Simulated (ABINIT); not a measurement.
**Optical-spectrum calculation of PbF₂ (part 2 of 2)**

Continued. System: PbF₂ (Fm-3m, 3 atoms in the cell). Method: Kohn-Sham DFT of a periodic cell, PBE, PseudoDojo NC SR PBE v0.4.1 standard, no spin polarisation (ABINIT 10.8.3); cutoff 952.4 eV, 6×6×6 k-mesh, fixed occupations. The structure derives from an entry of the Crystallography Open Database.

**Log, continued**
```
 ----iterations are completed or convergence reached----

 Mean square residual over all n,k,spin=   88.779E-19; max=  20.142E-17
 reduced coordinates (array xred) for    3 atoms
       0.000000000000      0.000000000000      0.000000000000
       0.750000000000      0.750000000000      0.750000000000
       0.250000000000      0.250000000000      0.250000000000
 rms dE/dt=  8.3958E-29; max dE/dt=  2.0195E-28; dE/dt below (all hartree)
    1       0.000000000000      0.000000000000      0.000000000000
    2      -0.000000000000     -0.000000000000      0.000000000000
    3       0.000000000000      0.000000000000     -0.000000000000

 cartesian coordinates (angstrom) at end:
    1      0.00000000000000     0.00000000000000     0.00000000000000
    2      4.44548999697745     4.44548999697745     4.44548999697745
    3      1.48182999899248     1.48182999899248     1.48182999899248

 cartesian forces (hartree/bohr) at end:
    1      0.00000000000000    -0.00000000000000     0.00000000000000
    2     -0.00000000000000    -0.00000000000000     0.00000000000000
    3     -0.00000000000000     0.00000000000000    -0.00000000000000
 frms,max,avg= 1.2982708E-29 2.6042580E-29   0.000E+00  0.000E+00  0.000E+00 h/b

 cartesian forces (eV/Angstrom) at end:
    1      0.00000000000000    -0.00000000000000     0.00000000000000
    2     -0.00000000000000    -0.00000000000000     0.00000000000000
    3     -0.00000000000000     0.00000000000000    -0.00000000000000
 frms,max,avg= 6.6759769E-28 1.3391633E-27   0.000E+00  0.000E+00  0.000E+00 e/A
 length scales=  1.000000000000  1.000000000000  1.000000000000 bohr
              =  0.529177210544  0.529177210544  0.529177210544 angstroms
 Fermi (or HOMO) energy (hartree) =   0.03881   Average Vxc (hartree)=  -0.35308
 Eigenvalues (hartree) for nkpt=  28  k points:
 kpt#   1, nband= 14, wtk=  0.02778, kpt= -0.0833 -0.1667  0.0000 (reduced coord)
  -0.73204   -0.71255   -0.48853   -0.48849   -0.48726   -0.48707   -0.48679   -0.14586
  -0.05910   -0.05840   -0.04752   -0.03377   -0.03042   -0.01410
 prteigrs : prtvol=0 or 1, do not print more k-points.

--- !EnergyTerms
iteration_state     : {dtset: 1, }
comment             : Components of total free energy in Hartree
kinetic             :  6.69699046554120E+01
hartree             :  2.92760815732062E+01
xc                  : -3.10889782445725E+01
Ewald energy        : -7.89706438645623E+01
psp_core            :  4.32516022827736E+00
local_psp           : -9.06497574107037E+01
non_local_psp       : -1.96438404233879E+01
total_energy        : -1.19782073486331E+02
total_energy_eV     : -3.25943626698103E+03
band_energy         : -8.55058623873277E+00
...

 Cartesian components of stress tensor (hartree/bohr^3)
  sigma(1 1)= -4.10742871E-05  sigma(3 2)=  0.00000000E+00
  sigma(2 2)= -4.10742871E-05  sigma(3 1)=  0.00000000E+00
  sigma(3 3)= -4.10742871E-05  sigma(2 1)=  0.00000000E+00

-Cartesian components of stress tensor (GPa)         [Pressure=  1.2084E+00 GPa]
- sigma(1 1)= -1.20844725E+00  sigma(3 2)=  0.00000000E+00
- sigma(2 2)= -1.20844725E+00  sigma(3 1)=  0.00000000E+00
- sigma(3 3)= -1.20844725E+00  sigma(2 1)=  0.00000000E+00

================================================================================
== DATASET  2 ==================================================================

--- !DatasetInfo
iteration_state: {dtset: 2, }
dimensions: {natom: 3, nkpt: 28, mband: 26, nsppol: 1, nspinor: 1, nspden: 1, mpw: 3496, }
cutoff_energies: {ecut:  35.0, pawecutdg:  -1.0, }
electrons: {nelect:   2.80000000E+01, charge:   0.00000000E+00, occopt:   1.00000000E+00, tsmear:   1.00000000E-02, }
meta: {optdriver: 0, ionmov: 0, optcell: 0, iscf: -2, paral_kgb: 0, }
...

 mkfilename : getden/=0, take file _DEN from output of DATASET   1.

 Exchange-correlation functional for the present dataset will be:
  GGA: Perdew-Burke-Ernzerhof functional - ixc=11
  J.P.Perdew, K.Burke, M.Ernzerhof, PRL 77, 3865 (1996)

 Real(R)+Recip(G) space primitive vectors, cartesian coordinates (Bohr,Bohr^-1):
 R(1)=  0.0000000  5.6005057  5.6005057  G(1)= -0.0892777  0.0892777  0.0892777
 R(2)=  5.6005057  0.0000000  5.6005057  G(2)=  0.0892777 -0.0892777  0.0892777
 R(3)=  5.6005057  5.6005057  0.0000000  G(3)=  0.0892777  0.0892777 -0.0892777
 Unit cell volume ucvol=  3.5132717E+02 bohr^3
 Angles (23,13,12)=  6.00000000E+01  6.00000000E+01  6.00000000E+01 degrees

 getcut: wavevector=  0.0000  0.0000  0.0000  ngfft=  45  45  45
         ecut(hartree)=     35.000   => boxcut(ratio)=   2.08599
--------------------------------------------------------------------------------

================================================================================
 Non-SCF case, kpt    1 ( -0.08333 -0.16667  0.00000), residuals and eigenvalues=
  8.91E-13  3.62E-13  3.26E-13  5.18E-13  8.07E-14  2.94E-13  5.27E-13  4.46E-13
  8.52E-13  2.73E-13  3.20E-13  5.02E-13  6.12E-13  8.07E-13  6.98E-13  4.54E-13
  7.76E-13  3.86E-13  7.46E-13  9.09E-13  9.62E-13  3.48E-13  1.59E-12  5.07E-13
  6.81E-13  6.19E-13
 -7.3204E-01 -7.1255E-01 -4.8853E-01 -4.8849E-01 -4.8726E-01 -4.8707E-01
 -4.8679E-01 -1.4586E-01 -5.9097E-02 -5.8399E-02 -4.7519E-02 -3.3772E-02
 -3.0419E-02 -1.4100E-02  2.5973E-01  2.9608E-01  2.9680E-01  4.7796E-01
  5.6095E-01  5.9481E-01  6.6319E-01  6.7493E-01  6.9106E-01  6.9685E-01
  7.0981E-01  7.4376E-01
 prteigrs : prtvol=0 or 1, do not print more k-points.

--- !ResultsGS
iteration_state: {dtset: 2, }
comment   : Summary of ground state results
lattice_vectors:
- [  0.0000000,   5.6005057,   5.6005057, ]
- [  5.6005057,   0.0000000,   5.6005057, ]
- [  5.6005057,   5.6005057,   0.0000000, ]
lattice_lengths: [   7.92031,    7.92031,    7.92031, ]
lattice_angles: [ 60.000,  60.000,  60.000, ] # degrees, (23, 13, 12)
lattice_volume:   3.5132717E+02
convergence: {deltae:  0.000E+00, res2:  0.000E+00, residm:  9.974E-13, diffor:  0.000E+00, }
etotal    :  -1.19782073E+02
entropy   :   0.00000000E+00
fermie    :   3.88146928E-02
cartesian_stress_tensor: null
pressure_GPa: null
xred      :
- [  0.0000E+00,   0.0000E+00,   0.0000E+00, Pb]
- [  7.5000E-01,   7.5000E-01,   7.5000E-01,  F]
- [  2.5000E-01,   2.5000E-01,   2.5000E-01,  F]
cartesian_forces: null
force_length_stats: {min: null, max: null, mean: null, }
...

 Integrated electronic density in atomic spheres:
 ------------------------------------------------
 Atom  Sphere_radius  Integrated_density
    1        2.00000         10.05407833
    2        2.00000          7.00152691
    3        2.00000          7.00152691
================================================================================

 ----iterations are completed or convergence reached----

 Mean square residual over all n,k,spin=   48.793E-14; max=  99.744E-14
 reduced coordinates (array xred) for    3 atoms
       0.000000000000      0.000000000000      0.000000000000
       0.750000000000      0.750000000000      0.750000000000
       0.250000000000      0.250000000000      0.250000000000

 cartesian coordinates (angstrom) at end:
    1      0.00000000000000     0.00000000000000     0.00000000000000
    2      4.44548999697745     4.44548999697745     4.44548999697745
    3      1.48182999899248     1.48182999899248     1.48182999899248
 length scales=  1.000000000000  1.000000000000  1.000000000000 bohr
              =  0.529177210544  0.529177210544  0.529177210544 angstroms
 Eigenvalues (hartree) for nkpt=  28  k points:
 kpt#   1, nband= 26, wtk=  0.02778, kpt= -0.0833 -0.1667  0.0000 (reduced coord)
  -0.73204   -0.71255   -0.48853   -0.48849   -0.48726   -0.48707   -0.48679   -0.14586
  -0.05910   -0.05840   -0.04752   -0.03377   -0.03042   -0.01410    0.25973    0.29608
   0.29680    0.47796    0.56095    0.59481    0.66319    0.67493    0.69106    0.69685
   0.70981    0.74376
 prteigrs : prtvol=0 or 1, do not print more k-points.

================================================================================
== DATASET  3 ==================================================================

--- !DatasetInfo
iteration_state: {dtset: 3, }
dimensions: {natom: 3, nkpt: 28, mband: 22, nsppol: 1, nspinor: 1, nspden: 1, mpw: 3496, }
cutoff_energies: {ecut:  35.0, pawecutdg:  -1.0, }
electrons: {nelect:   2.80000000E+01, charge:   0.00000000E+00, occopt:   1.00000000E+00, tsmear:   1.00000000E-02, }
meta: {optdriver: 8, wfk_task: 7, }
...

 mkfilename : getwfk/=0, take file _WFK from output of DATASET   2.

 Exchange-correlation functional for the present dataset will be:
  GGA: Perdew-Burke-Ernzerhof functional - ixc=11
  J.P.Perdew, K.Burke, M.Ernzerhof, PRL 77, 3865 (1996)

--------------------------------------------------------------------------------

 Computation of velocity matrix elements (DDK)

 Parameters extracted from the Abinit header:
    ecut:     35.0
    nkpt:    864
    mband:   26
    nsppol:  1
    nspinor: 1
    useylm:  0
    inclvkb: 2
    bmin: 1, bmax: 26
    Computing diagonal and off-diagonal matrix elements
    Between band index bmin: 1, bmax: 26

== END DATASET(S) ==============================================================
================================================================================

 -outvars: echo values of variables after computation  --------
            acell      1.0000000000E+00  1.0000000000E+00  1.0000000000E+00 Bohr
           etotal1    -1.1978207349E+02
           etotal3     0.0000000000E+00
            fcart1     4.0065507097E-30 -4.0065507097E-30  4.0065507097E-30
                      -2.0032753548E-30 -1.0016376774E-29  2.2036028903E-29
                      -2.0032753548E-30  1.4022927484E-29 -2.6042579613E-29
            fcart3     0.0000000000E+00  0.0000000000E+00  0.0000000000E+00
                       0.0000000000E+00  0.0000000000E+00  0.0000000000E+00
                       0.0000000000E+00  0.0000000000E+00  0.0000000000E+00
            rprim      0.0000000000E+00  5.6005057265E+00  5.6005057265E+00
                       5.6005057265E+00  0.0000000000E+00  5.6005057265E+00
                       5.6005057265E+00  5.6005057265E+00  0.0000000000E+00
           strten1    -4.1074287106E-05 -4.1074287106E-05 -4.1074287106E-05
                       0.0000000000E+00  0.0000000000E+00  0.0000000000E+00
           strten3     0.0000000000E+00  0.0000000000E+00  0.0000000000E+00
                       0.0000000000E+00  0.0000000000E+00  0.0000000000E+00
           xangst      0.0000000000E+00  0.0000000000E+00  0.0000000000E+00
                       4.4454899970E+00  4.4454899970E+00  4.4454899970E+00
                       1.4818299990E+00  1.4818299990E+00  1.4818299990E+00
             xred      0.0000000000E+00  0.0000000000E+00  0.0000000000E+00
                       7.5000000000E-01  7.5000000000E-01  7.5000000000E-01
                       2.5000000000E-01  2.5000000000E-01  2.5000000000E-01
 Calculation completed.
```

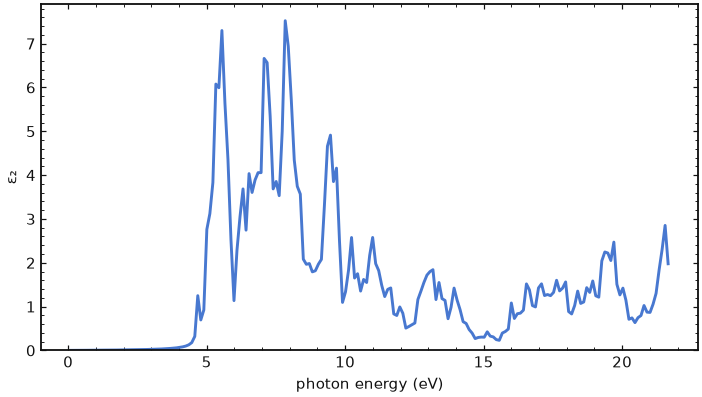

*Imaginary part of the dielectric function (first component that the program prints).*

The highest peak, 7.5, lies at 7.84 eV.

This output came from the following input.

**Input**
```
# Datasets
ndtset 3

# Pseudopotentials
pp_dirpath "./"
pseudos "Pb.upf, F.upf"

# Structure
acell 3*1.0
rprim
     0.0000000000     5.6005057265     5.6005057265
     5.6005057265     0.0000000000     5.6005057265
     5.6005057265     5.6005057265     0.0000000000
ntypat 2
znucl 82 9
natom 3
typat 1 2 2
xred
            0.0            0.0            0.0
            3/4            3/4            3/4
            1/4            1/4            1/4

# Plane-wave basis
ecut 35.0

# k points
ngkpt 6 6 6
nshiftk 4
shiftk
     0.5000000000     0.5000000000     0.5000000000
     0.5000000000     0.0000000000     0.0000000000
     0.0000000000     0.5000000000     0.0000000000
     0.0000000000     0.0000000000     0.5000000000
istwfk *1

# Exchange and correlation
ixc 11

# Bands and occupations
occopt 1

# SCF cycle
nstep 80
diemac 6.0

# Output
iomode 3
prteig 0
prtebands 0

# Dataset 1: ground state
nband1 14
tolvrs1 1.0e-12
prtden1 1
prtwf1 0
kptopt1 1

# Dataset 2: empty bands at fixed density
iscf2 -2
getden2 1
nband2 26
nbdbuf2 4
tolwfr2 1.0e-12
nstep2 120
prtden2 0
kptopt2 1

# Dataset 3: wave functions and velocity matrix elements in the full zone
optdriver3 8
wfk_task3 "wfk_optics_fullbz"
getwfk3 2
nband3 22
kptopt3 1
prtevk3 1
inclvkb3 2
```

**File optic.abi**
```
&FILES
 ddkfile_1 = 'runo_DS3_1_EVK.nc',
 ddkfile_2 = 'runo_DS3_2_EVK.nc',
 ddkfile_3 = 'runo_DS3_3_EVK.nc',
 wfkfile = 'runo_DS3_WFK.nc'
/
&PARAMETERS
 broadening = 0.001837,
 domega = 0.002,
 maxomega = 0.8,
 scissor = 0.000000,
 tolerance = 0.002
/
&COMPUTATIONS
 num_lin_comp = 1,
 lin_comp = 11,
 num_nonlin_comp = 0
/
```

Command:
```bash
abinit run.abi > log 2>&1
optic optic.abi > optic.log 2>&1
```

**Results in brief**

- outcome: converged
- space group (tolerance 0.01 Å): Fm-3m (225)
- electrons treated: 28
- free energy: −3259.4363 eV
- Fermi energy of the self-consistent step: 1.056 eV
- pressure: 1.21 GPa
- largest force (length of the vector): under 0.001 eV/Å
- hardware: 1 thread of Arm Neoverse V2, 24 GiB of memory available, shared host

**Notes**

Points of doubt noted for this run: cutoff too low for stress. Spin–orbit coupling is left out, which matters for Pb.
